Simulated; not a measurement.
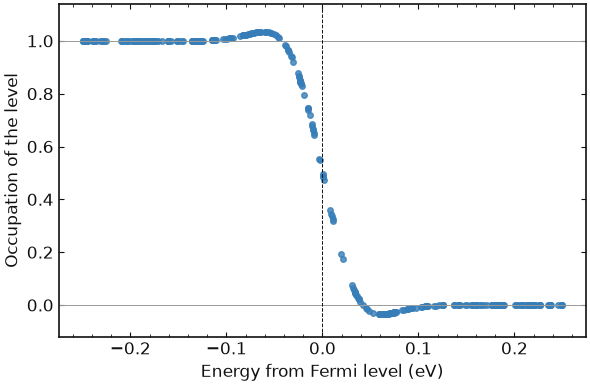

Occupations of the one-electron levels of the k mesh against their energy, from a run on CrTe₂, space group P-3m1 (No. 164), 6 atoms in the cell, with the program.

> Name the smearing function and its width.

Methfessel-Paxton smearing with a width of 0.05 eV. The occupations overshoot on both sides, up to 1.035 below the Fermi level and down to −0.035 above it; for the first-order scheme these extremes (±0.035) lie 1.22 widths, here 0.06 eV, from the Fermi level.

Cost: the run behind this (6 atoms in its input) took 39 s (wall time) on one thread of Intel Xeon Platinum 8375C (Ice Lake). The host was shared, and the program was a development build.
